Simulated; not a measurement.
# Run report: Al$_{18}$P$_{18}$O (charge −1), geometry relaxation (part 3 of 3)

Continued. System: Al$_{18}$P$_{18}$O (defect cell, 37 atoms in the cell, total charge −1). Method: DFT PBE, scalar-relativistic, plane waves, PAW, spin-polarised; cutoff 420 eV, 2×2×2 k-mesh, Gaussian smearing of 0.01 eV, collinear spins. The structure derives from a Materials Project entry. It belongs to a series of runs on one base structure; here: O interstitial, charge -1, atoms relaxed at the host's cell.

## File populations.tsv, continued
```
32	P	1_3P	-	2.049051	1.968811
33	P	0_3S	-	0.674429	0.674209
33	P	1_3P	-	2.017231	1.988486
34	P	0_3S	-	0.675909	0.674298
34	P	1_3P	-	2.047982	1.972215
35	P	0_3S	-	0.676577	0.674836
35	P	1_3P	-	2.049656	1.966863
36	O	0_2S	-	0.836856	0.836955
36	O	1_2P	-	2.608907	2.597692
```

## Trajectory as extended XYZ (Å, eV, eV/Å), 5 frames, from step=1 to step=5
```
37
Lattice="5.8314 -3.3668 6.3808 -0.0000 6.7336 6.3808 -5.8314 -3.3668 6.3808" Properties=species:S:1:pos:R:3:forces:R:3 step=1 energy=-23859.62135
Al   -1.8812   -1.0910    6.4220    0.0619   0.0215  -0.0636
Al    1.9364   -1.1171   12.7592   -0.0965   0.0748  -0.1308
Al    1.8908   -1.0907    6.4225   -0.0049  -0.0181  -0.1144
Al    0.0046   -4.9587   12.8401    0.0163   0.0867  -0.3452
Al    0.0049    2.1760    6.4228   -0.0092   0.1663  -0.1731
Al    0.0047    2.2284   12.7594    0.0011  -0.1708  -0.1724
Al    4.3275    2.4733   12.8371   -0.5956  -0.0035  -0.0517
Al   -1.9265   -1.1169   12.7592    0.1140   0.0869  -0.1436
Al   -4.2789    2.4579   12.8268    0.1456   0.0746   0.0051
Al    0.0047   -2.2475    9.6340   -0.0171  -0.0151   0.0444
Al   -1.9397    1.1199    9.6345   -0.0036   0.0093   0.0615
Al    3.9154   -2.2603    9.5850    0.1015   0.0944  -0.0117
Al   -3.9067   -2.2604    9.5852    0.0868  -0.2152  -0.0498
Al    1.9484    1.1197    9.6345    0.0099   0.0293   0.0652
Al    1.9555    1.1246   15.8938   -0.0522  -0.0281   0.1228
Al    0.0047    4.5141    9.5850   -0.0505   0.0396  -0.0090
Al    0.0043   -2.2556   15.8941    0.0049  -0.1166  -0.1612
Al   -1.9468    1.1245   15.8938    0.1253  -0.0787  -0.1745
P    -1.9411   -1.1256    8.8099    0.0257   0.0001   0.0092
P    -3.8710    2.2352    8.7608    0.0009   0.0093   0.0194
P     1.9502   -1.1257    8.8101    0.0144   0.0116  -0.0122
P     0.0267    2.2494    2.3711   -0.2383   0.2441   0.3477
P     0.0045    2.2445    8.8106   -0.0188  -0.0139  -0.0156
P     0.0044   -4.4773    8.7608    0.0047  -0.0032   0.0344
P    -1.9727   -1.1248    2.4095    0.2179  -0.0841  -0.2171
P     3.8799    2.2353    8.7608    0.0205  -0.0401   0.0101
P     1.9781   -1.1631    2.3928   -0.2203   0.3065  -0.0922
P     0.0045   -2.3440   12.0092   -0.0045  -0.0226   0.0855
P    -2.0239    1.1689   12.0094   -0.0095   0.0150   0.1018
P    -1.9453    1.1240    5.5946    0.0562   0.0078   0.0686
P     1.9550    1.1241    5.5946   -0.0608   0.0023   0.0670
P     2.0329    1.1688   12.0095    0.0082   0.0274   0.0987
P    -3.6965   -2.1481    5.4724   -0.2470  -0.1132  -0.0754
P     0.0048   -2.2540    5.5943    0.0084   0.0499   0.0903
P    -0.0001    4.3066    5.4486    0.0574  -0.3110   0.1468
P     3.7071   -2.1349    5.4305    0.2433  -0.1718   0.4819
O     0.0027   -0.0023    0.4762    0.3039   0.0486   0.1531
37
Lattice="5.8314 -3.3668 6.3808 -0.0000 6.7336 6.3808 -5.8314 -3.3668 6.3808" Properties=species:S:1:pos:R:3:forces:R:3 step=2 energy=-23859.67318
Al   -1.8891   -1.0974    6.4111    0.0374   0.0198  -0.0123
Al    1.9269   -1.1084   12.7446   -0.0294   0.0080  -0.0430
Al    1.8999   -1.0951    6.4146   -0.0043   0.0055  -0.0416
Al    0.0110   -4.9582   12.8500   -0.0035   0.0690  -0.1398
Al    0.0047    2.1789    6.4154    0.0032   0.0519  -0.0631
Al    0.0040    2.2100   12.7440   -0.0023  -0.0420  -0.0445
Al    4.3172    2.4700   12.8333   -0.3631  -0.0595  -0.0289
Al   -1.9143   -1.1084   12.7425    0.0333   0.0163  -0.0487
Al   -4.2778    2.4607   12.8241    0.0429   0.0292   0.0181
Al    0.0069   -2.2518    9.6389    0.0011  -0.0042  -0.0115
Al   -1.9430    1.1212    9.6432   -0.0029   0.0018  -0.0070
Al    3.9141   -2.2653    9.5891    0.0279   0.0525  -0.0090
Al   -3.9054   -2.2580    9.5862    0.0370  -0.0716  -0.0103
Al    1.9520    1.1260    9.6422    0.0033  -0.0026  -0.0117
Al    1.9571    1.1257   15.8880   -0.0307  -0.0032   0.0405
Al    0.0066    4.5122    9.5915   -0.0306   0.0093  -0.0072
Al    0.0050   -2.2483   15.8924    0.0030  -0.0282  -0.0661
Al   -1.9523    1.1272   15.8933    0.0510  -0.0279  -0.0704
P    -1.9363   -1.1246    8.8062   -0.0176  -0.0041   0.0247
P    -3.8694    2.2376    8.7519   -0.0066  -0.0112   0.0264
P     1.9522   -1.1219    8.8080   -0.0038  -0.0139   0.0283
P     0.0094    2.2631    2.3987   -0.0616   0.0498   0.0661
P     0.0022    2.2420    8.8078    0.0137   0.0031   0.0269
P     0.0027   -4.4803    8.7530    0.0055   0.0043   0.0240
P    -1.9578   -1.1342    2.3953    0.0399  -0.0358  -0.0226
P     3.8815    2.2372    8.7503   -0.0074   0.0089   0.0392
P     1.9644   -1.1414    2.3890   -0.0219   0.0843   0.0258
P     0.0060   -2.3564   12.0157   -0.0043   0.0201   0.0203
P    -2.0370    1.1767   12.0183    0.0105  -0.0047   0.0129
P    -1.9470    1.1250    5.6009    0.0123  -0.0292   0.0056
P     1.9570    1.1262    5.5993   -0.0117  -0.0276   0.0107
P     2.0445    1.1774   12.0177   -0.0043   0.0017   0.0109
P    -3.7145   -2.1545    5.4614   -0.0674  -0.0200  -0.0170
P     0.0069   -2.2588    5.6047    0.0003   0.0319  -0.0089
P     0.0033    4.2957    5.4536    0.0324  -0.0943   0.0527
P     3.7299   -2.1464    5.4542    0.0222  -0.0309   0.1165
O     0.0015   -0.0064    0.4839    0.2965   0.0432   0.1136
37
Lattice="5.8314 -3.3668 6.3808 -0.0000 6.7336 6.3808 -5.8314 -3.3668 6.3808" Properties=species:S:1:pos:R:3:forces:R:3 step=3 energy=-23859.68317
Al   -1.8870   -1.0963    6.4104   -0.0031   0.0031  -0.0023
Al    1.9260   -1.1075   12.7387   -0.0106  -0.0027  -0.0039
Al    1.8987   -1.0965    6.4120    0.0059   0.0059   0.0010
Al    0.0081   -4.9568   12.8378    0.0059  -0.0085   0.0195
Al    0.0071    2.1831    6.4106   -0.0027   0.0052  -0.0088
Al    0.0045    2.2046   12.7355    0.0003   0.0088   0.0080
Al    4.2917    2.4695   12.8373    0.0183  -0.0175   0.0099
Al   -1.9109   -1.1042   12.7366    0.0016  -0.0108   0.0063
Al   -4.2731    2.4652   12.8349   -0.0150   0.0016   0.0036
Al    0.0044   -2.2528    9.6361    0.0041   0.0101   0.0075
Al   -1.9432    1.1229    9.6406   -0.0005   0.0031  -0.0074
Al    3.9165   -2.2603    9.5886    0.0074   0.0019  -0.0073
Al   -3.9050   -2.2611    9.5888   -0.0106  -0.0003  -0.0047
Al    1.9538    1.1245    9.6387   -0.0015  -0.0029  -0.0052
Al    1.9532    1.1233   15.8913    0.0116   0.0010   0.0050
Al    0.0055    4.5133    9.5912   -0.0014   0.0041  -0.0150
Al    0.0052   -2.2514   15.8914    0.0001  -0.0148   0.0023
Al   -1.9430    1.1234   15.8929   -0.0024  -0.0064   0.0024
P    -1.9400   -1.1245    8.8078    0.0034   0.0007  -0.0002
P    -3.8714    2.2361    8.7508    0.0015   0.0036  -0.0016
P     1.9503   -1.1244    8.8091   -0.0014  -0.0004  -0.0038
P     0.0061    2.2651    2.3973   -0.0005  -0.0005   0.0010
P     0.0049    2.2431    8.8077    0.0003  -0.0007   0.0071
P     0.0052   -4.4797    8.7501   -0.0023  -0.0033  -0.0095
P    -1.9579   -1.1362    2.3998    0.0013  -0.0019  -0.0102
P     3.8828    2.2366    8.7502   -0.0007   0.0070  -0.0036
P     1.9692   -1.1374    2.4009   -0.0040   0.0055  -0.0161
P     0.0060   -2.3520   12.0140    0.0016  -0.0071  -0.0023
P    -2.0396    1.1793   12.0172    0.0071  -0.0047  -0.0049
P    -1.9441    1.1239    5.6011   -0.0023  -0.0027  -0.0008
P     1.9585    1.1237    5.6019    0.0020   0.0005  -0.0047
P     2.0465    1.1770   12.0154    0.0009  -0.0022   0.0028
P    -3.7178   -2.1521    5.4601   -0.0070  -0.0124   0.0074
P     0.0062   -2.2583    5.6034   -0.0028  -0.0035  -0.0025
P     0.0045    4.2958    5.4594    0.0053   0.0174   0.0106
P     3.7307   -2.1524    5.4626    0.0035  -0.0013   0.0014
O     0.0102   -0.0091    0.4921   -0.0136   0.0252   0.0187
37
Lattice="5.8314 -3.3668 6.3808 -0.0000 6.7336 6.3808 -5.8314 -3.3668 6.3808" Properties=species:S:1:pos:R:3:forces:R:3 step=4 energy=-23859.68367
Al   -1.8875   -1.0964    6.4089    0.0037  -0.0006  -0.0001
Al    1.9227   -1.1091   12.7377   -0.0048   0.0066  -0.0033
Al    1.8995   -1.0958    6.4101   -0.0013  -0.0025  -0.0052
Al    0.0069   -4.9537   12.8427   -0.0005  -0.0006  -0.0165
Al    0.0062    2.1844    6.4076    0.0004  -0.0051   0.0044
Al    0.0056    2.2066   12.7359    0.0003   0.0025   0.0012
Al    4.2921    2.4690   12.8405   -0.0041   0.0051  -0.0116
Al   -1.9094   -1.1081   12.7372   -0.0002   0.0053  -0.0024
Al   -4.2776    2.4687   12.8388    0.0032   0.0014  -0.0065
Al    0.0054   -2.2520    9.6367   -0.0006  -0.0055  -0.0010
Al   -1.9428    1.1234    9.6377    0.0011  -0.0035   0.0022
Al    3.9167   -2.2606    9.5874   -0.0016  -0.0001   0.0023
Al   -3.9051   -2.2607    9.5875    0.0037  -0.0004   0.0014
Al    1.9538    1.1237    9.6374    0.0023  -0.0023   0.0025
Al    1.9536    1.1227   15.8935   -0.0033  -0.0006  -0.0022
Al    0.0060    4.5134    9.5877    0.0004  -0.0015   0.0031
Al    0.0056   -2.2512   15.8934    0.0004   0.0036  -0.0037
Al   -1.9425    1.1225   15.8934    0.0034   0.0012   0.0015
P    -1.9390   -1.1247    8.8065   -0.0015   0.0011   0.0002
P    -3.8716    2.2365    8.7503   -0.0019  -0.0004   0.0003
P     1.9505   -1.1248    8.8072    0.0005   0.0015   0.0002
P     0.0059    2.2664    2.4006   -0.0001  -0.0019   0.0030
P     0.0056    2.2429    8.8059   -0.0005   0.0026  -0.0030
P     0.0056   -4.4800    8.7494    0.0011   0.0033   0.0037
P    -1.9587   -1.1371    2.4002    0.0014   0.0011   0.0023
P     3.8832    2.2366    8.7501    0.0000  -0.0021   0.0005
P     1.9704   -1.1370    2.3998   -0.0018   0.0011   0.0018
P     0.0059   -2.3573   12.0143    0.0027  -0.0016   0.0000
P    -2.0349    1.1758   12.0150   -0.0032  -0.0017  -0.0010
P    -1.9460    1.1240    5.6002    0.0028  -0.0007  -0.0035
P     1.9586    1.1243    5.6003   -0.0023  -0.0003  -0.0020
P     2.0463    1.1756   12.0149    0.0026  -0.0037  -0.0013
P    -3.7195   -2.1539    5.4623   -0.0023  -0.0006   0.0033
P     0.0063   -2.2578    5.6009    0.0000   0.0014  -0.0035
P     0.0060    4.2992    5.4614    0.0002   0.0008   0.0040
P     3.7318   -2.1534    5.4629    0.0008  -0.0031   0.0034
O     0.0071   -0.0050    0.4981   -0.0009   0.0001   0.0255
37
Lattice="5.8314 -3.3668 6.3808 -0.0000 6.7336 6.3808 -5.8314 -3.3668 6.3808" Properties=species:S:1:pos:R:3:forces:R:3 step=5 energy=-23859.68378
Al   -1.8875   -1.0964    6.4084   -0.0008   0.0011   0.0006
Al    1.9222   -1.1081   12.7369   -0.0025  -0.0003  -0.0007
Al    1.8995   -1.0963    6.4087    0.0009   0.0008   0.0010
Al    0.0068   -4.9540   12.8422   -0.0012  -0.0005  -0.0014
Al    0.0062    2.1840    6.4079   -0.0004  -0.0001   0.0000
Al    0.0056    2.2069   12.7359    0.0007   0.0011   0.0004
Al    4.2920    2.4696   12.8408    0.0021   0.0032  -0.0009
Al   -1.9095   -1.1073   12.7365    0.0014  -0.0020   0.0004
Al   -4.2780    2.4692   12.8400   -0.0032   0.0033  -0.0003
Al    0.0055   -2.2524    9.6363    0.0010   0.0012   0.0016
Al   -1.9427    1.1230    9.6377    0.0000   0.0004  -0.0011
Al    3.9166   -2.2605    9.5873    0.0012  -0.0002  -0.0011
Al   -3.9046   -2.2605    9.5874   -0.0019  -0.0002  -0.0008
Al    1.9542    1.1232    9.6372    0.0000  -0.0004  -0.0006
Al    1.9531    1.1222   15.8934    0.0025  -0.0002  -0.0005
Al    0.0060    4.5131    9.5877   -0.0004   0.0007  -0.0014
Al    0.0058   -2.2507   15.8935    0.0003  -0.0028  -0.0018
Al   -1.9417    1.1223   15.8934   -0.0015  -0.0007   0.0001
P    -1.9389   -1.1247    8.8061    0.0004  -0.0004  -0.0006
P    -3.8716    2.2363    8.7498    0.0003   0.0003   0.0005
P     1.9505   -1.1249    8.8064   -0.0006  -0.0002  -0.0009
P     0.0060    2.2666    2.4007    0.0001   0.0011   0.0013
P     0.0057    2.2428    8.8057    0.0003  -0.0001   0.0010
P     0.0058   -4.4798    8.7496   -0.0003  -0.0002  -0.0010
P    -1.9590   -1.1372    2.4008   -0.0011  -0.0004   0.0007
P     3.8833    2.2363    8.7497   -0.0004   0.0009   0.0001
P     1.9708   -1.1372    2.4007    0.0014  -0.0003   0.0011
P     0.0059   -2.3570   12.0138    0.0004  -0.0009  -0.0002
P    -2.0354    1.1762   12.0149   -0.0006   0.0000  -0.0010
P    -1.9460    1.1242    5.5999    0.0000  -0.0005  -0.0002
P     1.9585    1.1243    5.6000    0.0002  -0.0003  -0.0005
P     2.0465    1.1758   12.0145    0.0008  -0.0004  -0.0001
P    -3.7201   -2.1544    5.4625    0.0001   0.0000  -0.0005
P     0.0061   -2.2578    5.6003    0.0000  -0.0003  -0.0001
P     0.0060    4.2998    5.4621    0.0000  -0.0014  -0.0009
P     3.7324   -2.1542    5.4628    0.0008  -0.0007  -0.0005
O     0.0068   -0.0048    0.5027   -0.0002  -0.0009   0.0082
```

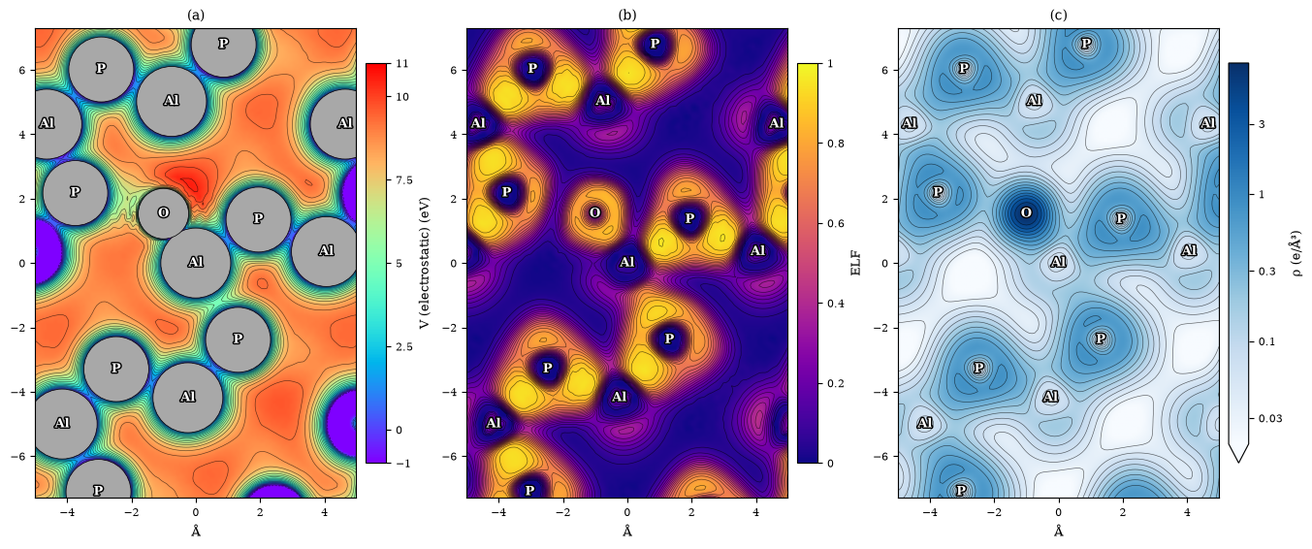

*(a) electrostatic potential (local pseudopotential plus Hartree) felt by an electron; (b) ELF; (c) valence charge density (pseudo) on the (101̄) plane of the calculation cell. Grey discs, where drawn, cover atomic cores.*

The section cuts through Al, P and O sites. Al–O (1.83 Å): ρ is about 0.68 e/Å³ halfway; the ELF is about 0.80 at the midpoint. Al–P (2.37 Å): ρ is about 0.51 e/Å³ halfway; the ELF peaks at about 0.95 between the atoms, which marks localised, shared-pair bonding. Away from the nuclei the density in this plane falls to 0.01 e/Å³ at its lowest. Outside the cores the potential energy rises away from the atoms and is highest about 1.3 Å from the nearest atoms; outside the discs it spans about 11 eV, and its zero is arbitrary. Core electrons are frozen (PAW), so the fields are smoothed inside the atomic spheres.

## Summary

```json
{"quantity": "outcome", "value": "converged"}
{"quantity": "electrons treated", "value": "151"}
{"quantity": "free energy", "value": "−23859.6838 eV"}
{"quantity": "Fermi energy", "value": "5.030 eV"}
{"quantity": "gap on the k-point mesh", "value": "none (metallic)"}
{"quantity": "net moment of the cell", "value": "1.00 μB"}
{"quantity": "integrated absolute moment", "value": "1.06 μB"}
{"quantity": "final volume", "value": "751.66 Å³"}
{"quantity": "largest force (length of the vector) at the end", "value": "0.008 eV/Å"}
{"quantity": "hardware", "value": "4 threads of Arm Neoverse V2, 24 GiB of memory available, shared host"}
{"quantity": "wall time", "value": "3.3 min (CPU time 13 min)"}
{"quantity": "peak memory", "value": "2 GiB"}
```

The cell is charged and computed with a neutralising background, so its energy and pressure depend on the cell and aren't those of a real crystal.
